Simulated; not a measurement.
# Run report: YAl$_{14}$N$_{16}$, nudged elastic band (part 3 of 5)

The same run, continued: YAl$_{14}$N$_{16}$ (defect cell, 31 atoms in the cell); DFT PBE, scalar-relativistic, plane waves, PAW, spin-polarised; cutoff 420 eV, 2×2×2 k-mesh, Gaussian smearing of 0.02 eV, collinear spins. The structure derives from a Materials Project entry. It belongs to a series of runs on one base structure; here: climbing-image band for the jump of Y by 2.73 A.

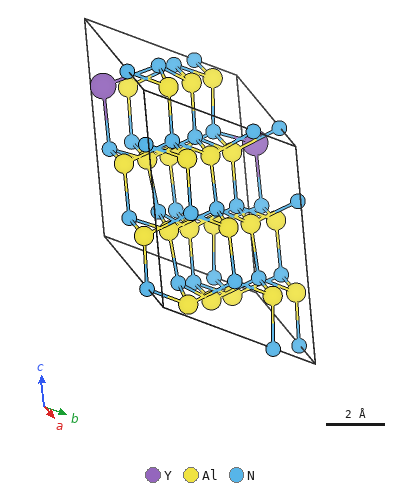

*The starting structure (ball-and-stick view of the cell of the calculation, seen slightly off an axis).*

The program's output, continued:
```
NEB image 1, for a test of the images' electronic states
SCF 41 converged in 23 iterations: F = -17550.173257 eV  dr2 = 1.31e-8
NEB image 4, for a test of the images' electronic states
SCF 42 converged in 18 iterations: F = -17550.415507 eV  dr2 = 8.13e-9
NEB image 3, for a test of the images' electronic states
SCF 43 converged in 13 iterations: F = -17550.259148 eV  dr2 = 3.10e-8
NEB image 2, for a test of the images' electronic states
SCF 44 converged in 17 iterations: F = -17550.395908 eV  dr2 = 5.93e-9
NEB image 3, for a test of the images' electronic states
SCF 45 converged in 19 iterations: F = -17550.272501 eV  dr2 = 1.73e-8
NEB image 2, for a test of the images' electronic states
SCF 46 converged in 16 iterations: F = -17550.395908 eV  dr2 = 1.86e-8
NEB image 1, for a test of the images' electronic states
SCF 47 converged in 17 iterations: F = -17550.173257 eV  dr2 = 2.90e-9
NEB image 2, for a test of the images' electronic states
NEB iter  13: max|band force component| = 6.722e-1 eV/Å  barrier→ = 0.3934 eV  barrier← = 0.3934 eV  Δτ_max = 0.1775 Å  (0 SCF iters)
NEB image 1
SCF 48 converged in 10 iterations: F = -17550.191393 eV  dr2 = 1.01e-8
NEB image 2
SCF 49 converged in 10 iterations: F = -17550.421393 eV  dr2 = 7.20e-8
NEB image 3
SCF 50 converged in 11 iterations: F = -17550.233249 eV  dr2 = 7.61e-9
NEB iter  14: max|band force component| = 3.485e-1 eV/Å  barrier→ = 0.3753 eV  barrier← = 0.3753 eV  CI = image 1  Δτ_max = 0.1766 Å  (31 SCF iters)
NEB image 1
SCF 51 converged in 12 iterations: F = -17550.173268 eV  dr2 = 6.91e-9
NEB image 2
SCF 52 converged in 11 iterations: F = -17550.397164 eV  dr2 = 7.45e-9
NEB image 3
SCF 53 converged in 11 iterations: F = -17550.274956 eV  dr2 = 3.07e-9
NEB iter  15: max|band force component| = 5.973e-2 eV/Å  barrier→ = 0.3934 eV  barrier← = 0.3934 eV  CI = image 1  Δτ_max = 0.0042 Å  (34 SCF iters)
  M     (μB):  +3.0000  +1.0000  +1.0000  +1.0000  +3.0000
  M_abs (μB):   3.1888   2.7438   2.6801   2.7584   3.1888
NEB image 1
preconditioner: auto → Resta (q_TF=auto, 2.332 Å⁻¹)  ε∞=4.1  [insulator: Δε(μ)=0.171 eV  Ē_g=13.092 eV  σ=0.020 eV  W_gap=1.00  n_scr=78 (ndim 8)  ℏωp=23.0 eV  f_vac=0.000  D(μ)=0.00/eV (n_scr^D=0)  ε∞_Penn≈4.1]
spin=Collinear: Resta preconditioning applied to the charge; magnetization (m = ρ↑ − ρ↓) channel mixes plain (no charge-response kernel on spin).
the starting moments were not kept: 1 of 4 ended reversed and 3 kept their direction, counting a site from 0.1 of the cell's largest site moment. The largest reversed, site 22 (counted from 0, in the order of the report's site_moments_mub), started with +0.45 μB and closes at -3.9e-1 μB in its sphere.
SCF 54 converged in 5 iterations: F = -17550.173284 eV  dr2 = 3.30e-8
NEB image 2
preconditioner: auto → Resta (q_TF=auto, 2.332 Å⁻¹)  ε∞=4.1  [insulator: Δε(μ)=0.119 eV  Ē_g=13.126 eV  σ=0.020 eV  W_gap=1.00  n_scr=78 (ndim 8)  ℏωp=23.0 eV  f_vac=0.000  D(μ)=0.00/eV (n_scr^D=0)  ε∞_Penn≈4.1]
spin=Collinear: Resta preconditioning applied to the charge; magnetization (m = ρ↑ − ρ↓) channel mixes plain (no charge-response kernel on spin).
the starting moments were not kept: 1 of 4 ended reversed and 3 kept their direction, counting a site from 0.1 of the cell's largest site moment. The largest reversed, site 22 (counted from 0, in the order of the report's site_moments_mub), started with +0.45 μB and closes at -3.6e-1 μB in its sphere.
SCF 55 converged in 7 iterations: F = -17550.397506 eV  dr2 = 9.73e-9
NEB image 3
preconditioner: auto → Resta (q_TF=auto, 2.332 Å⁻¹)  ε∞=4.1  [insulator: Δε(μ)=0.327 eV  Ē_g=13.099 eV  σ=0.020 eV  W_gap=1.00  n_scr=78 (ndim 8)  ℏωp=23.0 eV  f_vac=0.000  D(μ)=0.00/eV (n_scr^D=0)  ε∞_Penn≈4.1]
spin=Collinear: Resta preconditioning applied to the charge; magnetization (m = ρ↑ − ρ↓) channel mixes plain (no charge-response kernel on spin).
SCF 56 converged in 7 iterations: F = -17550.276362 eV  dr2 = 1.66e-9
NEB image 2
NSCF: frozen V_eff on 4 k-points
NEB image 3
NSCF: frozen V_eff on 4 k-points
NEB image 1
NSCF: frozen V_eff on 4 k-points
the band table was solved once a step of the walk had ended and its energy, with any forces and stress, was formed, with the checks that follow a solve (3537 applications of the Hamiltonian). They found nothing against the state; the energy, forces and stress were not computed again (output.eigenvalues in the input reference)
NEB iter  16: max|band force component| = 4.230e-2 eV/Å  barrier→ = 0.3934 eV  barrier← = 0.3934 eV  CI = image 1  Δτ_max = 0.0000 Å  (19 SCF iters)
  M     (μB):  +3.0000  +1.0000  +1.0000  +1.0000  +3.0000
  M_abs (μB):   3.1888   2.7433   2.6782   2.7583   3.1888
NEB image 1, for a test of the images' electronic states
preconditioner: auto → Resta (q_TF=auto, 2.332 Å⁻¹)  ε∞=4.1  [insulator: Δε(μ)=0.202 eV  Ē_g=13.076 eV  σ=0.020 eV  W_gap=1.00  n_scr=78 (ndim 8)  ℏωp=23.0 eV  f_vac=0.000  D(μ)=0.00/eV (n_scr^D=0)  ε∞_Penn≈4.1]
spin=Collinear: Resta preconditioning applied to the charge; magnetization (m = ρ↑ − ρ↓) channel mixes plain (no charge-response kernel on spin).
SCF 57 converged in 15 iterations: F = -17550.156495 eV  dr2 = 5.83e-9
NEB image 2, for a test of the images' electronic states
preconditioner: auto → Kerker (q_TF=auto, 2.332 Å⁻¹)  [metal: Δε(μ)=0.022 eV  Ē_g=13.102 eV  σ=0.020 eV  W_gap=0.46  n_scr=78 (ndim 8)  ℏωp=23.0 eV  f_vac=0.000  D(μ)=20.78/eV (n_scr^D=200)]
spin=Collinear: Kerker preconditioning applied to the charge; magnetization (m = ρ↑ − ρ↓) channel mixes plain (no charge-response kernel on spin).
preconditioner: auto → Resta (q_TF=auto, 2.332 Å⁻¹)  ε∞=4.1  [insulator: Δε(μ)=0.045 eV  Ē_g=13.111 eV  σ=0.020 eV  W_gap=0.89  n_scr=78 (ndim 8)  ℏωp=23.0 eV  f_vac=0.000  D(μ)=7.51/eV (n_scr^D=42)  ε∞_Penn≈4.1]
spin=Collinear: Resta preconditioning applied to the charge; magnetization (m = ρ↑ − ρ↓) channel mixes plain (no charge-response kernel on spin).
SCF 58 converged in 16 iterations: F = -17550.397506 eV  dr2 = 4.20e-8
NEB image 3, for a test of the images' electronic states
preconditioner: auto → Resta (q_TF=auto, 2.332 Å⁻¹)  ε∞=4.1  [insulator: Δε(μ)=0.191 eV  Ē_g=13.109 eV  σ=0.020 eV  W_gap=1.00  n_scr=78 (ndim 8)  ℏωp=23.0 eV  f_vac=0.003  D(μ)=0.00/eV (n_scr^D=0)  ε∞_Penn≈4.1]
spin=Collinear: Resta preconditioning applied to the charge; magnetization (m = ρ↑ − ρ↓) channel mixes plain (no charge-response kernel on spin).
SCF 59 converged in 16 iterations: F = -17550.276362 eV  dr2 = 3.70e-8
NEB image 4, for a test of the images' electronic states
preconditioner: auto → Resta (q_TF=auto, 2.332 Å⁻¹)  ε∞=4.0  [insulator: Δε(μ)=0.047 eV  Ē_g=13.206 eV  σ=0.020 eV  W_gap=0.90  n_scr=78 (ndim 8)  ℏωp=23.0 eV  f_vac=0.001  D(μ)=3.58/eV (n_scr^D=12)  ε∞_Penn≈4.0]
spin=Collinear: Resta preconditioning applied to the charge; magnetization (m = ρ↑ − ρ↓) channel mixes plain (no charge-response kernel on spin).
SCF 60 converged in 19 iterations: F = -17550.415507 eV  dr2 = 5.62e-9
NEB image 3, for a test of the images' electronic states
preconditioner: auto → Resta (q_TF=auto, 2.332 Å⁻¹)  ε∞=4.1  [insulator: Δε(μ)=0.021 eV  Ē_g=13.083 eV  σ=0.020 eV  W_gap=0.52  n_scr=78 (ndim 8)  ℏωp=23.0 eV  f_vac=0.000  D(μ)=16.34/eV (n_scr^D=140)  ε∞_Penn≈4.1]
spin=Collinear: Resta preconditioning applied to the charge; magnetization (m = ρ↑ − ρ↓) channel mixes plain (no charge-response kernel on spin).
SCF 61 converged in 13 iterations: F = -17550.262483 eV  dr2 = 2.44e-8
NEB image 2, for a test of the images' electronic states
preconditioner: auto → Resta (q_TF=auto, 2.332 Å⁻¹)  ε∞=4.1  [insulator: Δε(μ)=0.052 eV  Ē_g=13.109 eV  σ=0.020 eV  W_gap=0.50  n_scr=78 (ndim 8)  ℏωp=23.0 eV  f_vac=0.000  D(μ)=14.18/eV (n_scr^D=134)  ε∞_Penn≈4.1]
spin=Collinear: Resta preconditioning applied to the charge; magnetization (m = ρ↑ − ρ↓) channel mixes plain (no charge-response kernel on spin).
SCF 62 converged in 19 iterations: F = -17550.397506 eV  dr2 = 1.18e-8
NEB image 1, for a test of the images' electronic states
preconditioner: auto → Resta (q_TF=auto, 2.332 Å⁻¹)  ε∞=4.1  [insulator: Δε(μ)=0.261 eV  Ē_g=13.113 eV  σ=0.020 eV  W_gap=1.00  n_scr=78 (ndim 8)  ℏωp=23.0 eV  f_vac=0.003  D(μ)=0.00/eV (n_scr^D=0)  ε∞_Penn≈4.1]
spin=Collinear: Resta preconditioning applied to the charge; magnetization (m = ρ↑ − ρ↓) channel mixes plain (no charge-response kernel on spin).
SCF 63 converged in 17 iterations: F = -17550.173284 eV  dr2 = 2.61e-9
NEB image 0, for a test of the images' electronic states
SCF iter   1: F=—  HF=-17551.087480 eV  |F-HF|=—  |Δ(HF+E_count)|=         —  Δρ=2.43e-2 (↑2.43e-2 ↓2.40e-2)  dr2=6.64e0  dr2_m=6.27e-1  M=1.001 μB ∫|m|=2.730 μB  β_m=0.30  ethr=3.10e-3  ⟨swp⟩=6.0  Hψ=3329  notcnv=0  defer=106
preconditioner: auto → Resta (q_TF=auto, 2.332 Å⁻¹)  ε∞=4.0  [insulator: Δε(μ)=0.087 eV  Ē_g=13.209 eV  σ=0.020 eV  W_gap=1.00  n_scr=78 (ndim 8)  ℏωp=23.0 eV  f_vac=0.002  D(μ)=0.22/eV (n_scr^D=0)  ε∞_Penn≈4.0]
spin=Collinear: Resta preconditioning applied to the charge; magnetization (m = ρ↑ − ρ↓) channel mixes plain (no charge-response kernel on spin).
SCF iter   2: F=—  HF=-17550.450558 eV  |F-HF|=—  |Δ(HF+E_count)|=   6.37e-1  Δρ=1.75e-2 (↑1.75e-2 ↓1.38e-2)  dr2=2.42e0  dr2_m=2.84e-1  M=1.001 μB ∫|m|=2.689 μB  β_m=0.44  ethr=3.10e-3  ⟨swp⟩=2.1  Hψ=953  notcnv=0  defer=210
SCF iter   3: F=—  HF=-17550.425182 eV  |F-HF|=—  |Δ(HF+E_count)|=   2.54e-2  Δρ=1.75e-2 (↑9.15e-3 ↓1.75e-2)  dr2=2.39e0  dr2_m=2.51e-1  M=1.000 μB ∫|m|=2.742 μB  β_m=0.42  ethr=1.82e-3  ⟨swp⟩=2.2  Hψ=1140  notcnv=0  defer=219
SCF iter   4: F=—  HF=-17550.347777 eV  |F-HF|=—  |Δ(HF+E_count)|=   7.74e-2  Δρ=4.92e-3 (↑4.92e-3 ↓2.80e-3)  dr2=6.64e-2  dr2_m=2.58e-2  M=1.000 μB ∫|m|=2.694 μB  β_m=0.55  ethr=1.79e-3  ⟨swp⟩=2.1  Hψ=1084  notcnv=0  defer=221
SCF iter   5: F=—  HF=-17550.382124 eV  |F-HF|=—  |Δ(HF+E_count)|=   3.43e-2  Δρ=2.40e-3 (↑2.40e-3 ↓2.25e-3)  dr2=2.95e-2  dr2_m=1.04e-2  M=1.000 μB ∫|m|=2.708 μB  β_m=0.68  ethr=5.00e-5  ⟨swp⟩=2.9  Hψ=1263  notcnv=0  defer=221
SCF iter   6: F=—  HF=-17550.392635 eV  |F-HF|=—  |Δ(HF+E_count)|=   1.05e-2  Δρ=1.45e-3 (↑9.16e-4 ↓1.45e-3)  dr2=1.26e-2  dr2_m=2.80e-3  M=1.000 μB ∫|m|=2.712 μB  β_m=0.73  ethr=2.22e-5  ⟨swp⟩=2.5  Hψ=1161  notcnv=0  defer=221
SCF iter   7: F=—  HF=-17550.393982 eV  |F-HF|=—  |Δ(HF+E_count)|=   1.35e-3  Δρ=9.01e-4 (↑5.05e-4 ↓9.01e-4)  dr2=4.47e-3  dr2_m=1.07e-3  M=1.000 μB ∫|m|=2.700 μB  β_m=0.85  ethr=9.44e-6  ⟨swp⟩=2.0  Hψ=987  notcnv=0  defer=221
SCF iter   8: F=—  HF=-17550.394669 eV  |F-HF|=—  |Δ(HF+E_count)|=   6.87e-4  Δρ=5.84e-4 (↑2.13e-4 ↓5.84e-4)  dr2=2.43e-3  dr2_m=2.56e-4  M=1.000 μB ∫|m|=2.691 μB  β_m=0.82  ethr=3.36e-6  ⟨swp⟩=2.0  Hψ=1011  notcnv=0  defer=221
SCF iter   9: F=—  HF=-17550.394684 eV  |F-HF|=—  |Δ(HF+E_count)|=   1.52e-5  Δρ=2.76e-4 (↑2.76e-4 ↓2.54e-4)  dr2=6.93e-4  dr2_m=1.30e-4  M=1.000 μB ∫|m|=2.678 μB  β_m=0.85  ethr=1.83e-6  ⟨swp⟩=2.0  Hψ=911  notcnv=0  defer=221
SCF iter  10: F=—  HF=-17550.394724 eV  |F-HF|=—  |Δ(HF+E_count)|=   3.96e-5  Δρ=2.07e-4 (↑1.25e-4 ↓2.07e-4)  dr2=3.00e-4  dr2_m=4.73e-5  M=1.000 μB ∫|m|=2.674 μB  β_m=0.82  ethr=5.21e-7  ⟨swp⟩=2.0  Hψ=997  notcnv=0  defer=221
SCF iter  11: F=—  HF=-17550.394739 eV  |F-HF|=—  |Δ(HF+E_count)|=   1.56e-5  Δρ=1.41e-4 (↑8.50e-5 ↓1.41e-4)  dr2=1.77e-4  dr2_m=1.41e-5  M=1.000 μB ∫|m|=2.668 μB  β_m=0.67  ethr=2.25e-7  ⟨swp⟩=2.0  Hψ=1029  notcnv=0  defer=221
SCF iter  12: F=—  HF=-17550.394732 eV  |F-HF|=—  |Δ(HF+E_count)|=   7.44e-6  Δρ=6.36e-5 (↑6.36e-5 ↓6.18e-5)  dr2=4.99e-5  dr2_m=4.26e-6  M=1.000 μB ∫|m|=2.665 μB  β_m=0.63  ethr=1.33e-7  ⟨swp⟩=2.0  Hψ=971  notcnv=0  defer=221
SCF iter  13: F=—  HF=-17550.415482 eV  |F-HF|=—  |Δ(HF+E_count)|=   2.08e-2  Δρ=2.07e-4 (↑2.07e-4 ↓7.74e-5)  dr2=1.20e-4  dr2_m=4.26e-5  M=1.000 μB ∫|m|=2.661 μB  β_m=0.63  ethr=3.75e-8  ⟨swp⟩=2.5  Hψ=1436  notcnv=0  defer=221
SCF iter  14: F=—  HF=-17550.415498 eV  |F-HF|=—  |Δ(HF+E_count)|=   1.51e-5  Δρ=1.62e-4 (↑1.62e-4 ↓7.55e-5)  dr2=8.07e-5  dr2_m=2.80e-5  M=1.000 μB ∫|m|=2.660 μB  β_m=0.81  ethr=3.75e-8  ⟨swp⟩=2.0  Hψ=982  notcnv=0  defer=221
SCF iter  15: F=—  HF=-17550.415517 eV  |F-HF|=—  |Δ(HF+E_count)|=   1.98e-5  Δρ=8.56e-5 (↑8.56e-5 ↓1.41e-5)  dr2=1.97e-5  dr2_m=5.86e-6  M=1.000 μB ∫|m|=2.657 μB  β_m=0.88  ethr=3.75e-8  ⟨swp⟩=2.0  Hψ=1054  notcnv=0  defer=221
SCF iter  16: F=—  HF=-17550.415523 eV  |F-HF|=—  |Δ(HF+E_count)|=   5.82e-6  Δρ=2.16e-5 (↑2.16e-5 ↓8.94e-6)  dr2=3.23e-6  dr2_m=2.77e-7  M=1.000 μB ∫|m|=2.655 μB  β_m=0.77  ethr=1.48e-8  ⟨swp⟩=2.0  Hψ=1065  notcnv=0  defer=221
SCF iter  17: F=—  HF=-17550.415523 eV  |F-HF|=—  |Δ(HF+E_count)|=   1.85e-7  Δρ=1.35e-5 (↑1.35e-5 ↓5.66e-6)  dr2=9.93e-7  dr2_m=1.21e-7  M=1.000 μB ∫|m|=2.654 μB  β_m=0.68  ethr=2.43e-9  ⟨swp⟩=2.5  Hψ=1124  notcnv=0  defer=221
SCF iter  18: F=—  HF=-17550.415523 eV  |F-HF|=—  |Δ(HF+E_count)|=   7.73e-8  Δρ=5.55e-6 (↑4.63e-6 ↓5.55e-6)  dr2=2.39e-7  dr2_m=3.76e-8  M=1.000 μB ∫|m|=2.655 μB  β_m=0.61  ethr=7.47e-10  ⟨swp⟩=2.0  Hψ=1002  notcnv=0  defer=221
iter 19 did not close the SCF: its close was put off for a magnetic moment that had not settled (scf_convergence_deferred on its scf_iter line)
SCF iter  19: F=-17550.415523 eV  HF=-17550.415523 eV  |F-HF|=1.62e-8  |Δ(HF+E_count)|=   8.73e-9  Δρ=3.70e-6 (↑3.70e-6 ↓1.79e-6)  dr2=4.92e-8  dr2_m=1.35e-8  M=1.000 μB ∫|m|=2.655 μB  β_m=0.57  ethr=7.52e-11  ⟨swp⟩=3.8  Hψ=1859  notcnv=0
SCF iter  20: F=-17550.415523 eV  HF=-17550.415523 eV  |F-HF|=2.60e-9  |Δ(HF+E_count)|=   1.61e-8  Δρ=8.97e-7 (↑6.37e-7 ↓8.97e-7)  dr2=6.39e-9  dr2_m=8.80e-10  M=1.000 μB ∫|m|=2.655 μB  ethr=3.70e-11  ⟨swp⟩=2.0  Hψ=2150  notcnv=0
SCF 64 converged in 20 iterations: F = -17550.415523 eV  dr2 = 6.39e-9
NEB image 1, for a test of the images' electronic states
SCF converged after 5 iterations
Stability not told: the check came to no verdict; the value that it reports is 4.8e-1 (residual 1.1e-1): no lower mode is shown, and none is ruled out
Magnetization: 1.0000 μB (67.0000 up, 66.0000 down)
Absolute magnetization: 2.7433 μB (∫|ρ↑−ρ↓|, with the PAW one-centre terms)
Spin contamination: 0.8771 ħ² per cell (⟨S²⟩ above its minimum at these occupations)
Per-site moments (μB) at R_I (Å): [(0.0018319792502091941, 0.8787390386969639), (-0.0007856494943158011, 0.7659031313426574), (0.0008322472326785357, 0.7702419239634655), (-0.0006382708327223798, 0.7675539903312637), (-0.0006865219938448577, 0.7754360768912889), (0.0012693035205689968, 0.7784632703007982), (0.0006699218976819058, 0.7412070657032847), (0.00031140920347967073, 0.7713996360325086), (0.0015065659473544738, 0.7673887078296472), (0.0003116410145266903, 0.7713993999636769), (0.0015065271922710378, 0.7673886788869791), (0.000669945104558921, 0.7412071205133655), (-0.0007856867911498769, 0.7659032142897167), (0.0008324869762250329, 0.7702419365142459), (-0.000638158122904184, 0.7675538451288859), (0.056864399155565126, 0.7659031313426574), (0.278328533573675, 0.7754139739252358), (0.012331373497263529, 0.7713996360325086), (0.026361143134803162, 0.7702419239634655), (0.012329156626351962, 0.7713993999636769), (-0.018512326318461576, 0.7733395429030347), (0.0016239909100452805, 0.7744626130586395), (-0.39055657392591925, 0.7412070657032847), (0.0016208914952720575, 0.7744625655989145), (0.056864142578584284, 0.7659032142897167), (0.27835583864203123, 0.7754143202739645), (-0.018512766785634186, 0.7733395714412088), (0.02636354791207893, 0.7702419365142459), (0.45569134149409746, 0.7731399664541234), (0.015248232794669664, 0.7862291986149286), (-0.04998213377237066, 0.7675538451288859)]
Free energy (F): -17550.173284 eV
Harris-Foulkes:  -17550.173284 eV  (|F-HF|=2.67e-8)
Internal energy: -17550.173284 eV  (E = F + TS)
E sigma→0 (E₀):  -17550.173284 eV
Fermi energy:    7.277262 eV
--- Per-component energies (eV) ---
  E_band       = 83.646441
  E_kinetic    = 2795.487218
  E_local      = -4287.321048  (includes V_loc(G=0)·N_el)
  E_nonlocal   = 922.832942
  E_hartree    = 1465.245416
  E_xc         = -1717.779501
  E_vxc        = -1860.918556  (∫ρ·V_xc dr)
  E_paw        = -11412.078306  (= ΣΔE_a)
  E_vpaw       = -416.925236  (= ΣTr[D̂ρ^β])
  E_aug_tail   = 0.001545  (compensation charges beyond the density's cutoff)
  E_ewald      = -5316.561549
  E_smearing   = -0.000000  (= −TS)
  E_closure    = -0.000000  (closes the sum)
  Σ components = -17550.173284   (vs F -17550.173284, Δ=0.00e0)
--- Forces (eV/Å), atoms counted from 1 ---
  atom   1  Y     -0.00048338    -0.00044836    -0.00054158
  atom   2  Al    -0.00181443     0.00422231    -0.00016354
  atom   3  Al    -0.00052241     0.01026094     0.00146868
  atom   4  Al    -0.00135031    -0.00297985    -0.00237899
  atom   5  Al    -0.00020882    -0.00020564    -0.00031369
  atom   6  Al     0.00003901     0.00002548     0.00187110
  atom   7  Al    -0.00116315     0.00066330    -0.00261491
  atom   8  Al     0.00249746    -0.00515108     0.00171487
  atom   9  Al     0.00076928     0.00228838     0.00141311
  atom  10  Al    -0.00509224     0.00244856     0.00159480
  atom  11  Al     0.00228263     0.00076258     0.00141501
  atom  12  Al     0.00066364    -0.00117846    -0.00261060
  atom  13  Al     0.00422109    -0.00182946    -0.00017033
  atom  14  Al     0.01017315    -0.00057604     0.00154221
  atom  15  Al    -0.00292248    -0.00126941    -0.00232645
  atom  16  N     -0.00262635    -0.00280375    -0.00283511
  atom  17  N     -0.00334126     0.00305513     0.00140043
  atom  18  N      0.00157339    -0.00235314    -0.00085500
  atom  19  N      0.00200446    -0.00332516    -0.00007349
  atom  20  N     -0.00235175     0.00157831    -0.00084544
  atom  21  N      0.00141786     0.00025141    -0.00149231
  atom  22  N      0.00166255    -0.00268981     0.00052657
  atom  23  N     -0.00276070    -0.00276242     0.00115097
  atom  24  N     -0.00269891     0.00167624     0.00051673
  atom  25  N     -0.00280547    -0.00262455    -0.00283226
  atom  26  N      0.00306609    -0.00332000     0.00140455
  atom  27  N      0.00025136     0.00141559    -0.00148930
  atom  28  N     -0.00332333     0.00200821    -0.00008370
  atom  29  N      0.00009659     0.00009463     0.00080589
  atom  30  N     -0.00261930    -0.00262266     0.00053135
  atom  31  N      0.00533965     0.00533437     0.00433729
  max |Σ_I F_I| component: 6.68e-5 eV/Å
--- Band table (eV; the first three rows and the last of 8) ---
```

Cost: a run of the PBE path search behind this (31 atoms in its input) took 14 min of wall time on 4 threads of Arm Neoverse V2, with a peak memory of 2.1 GiB. Command: `dft run input.yaml --threads 4 --pin off --max-ram 8192MiB --backend cpu --events-out ev --progress --plain --runs-dir out`. The host was shared, so the time is rough. The program was a development build.
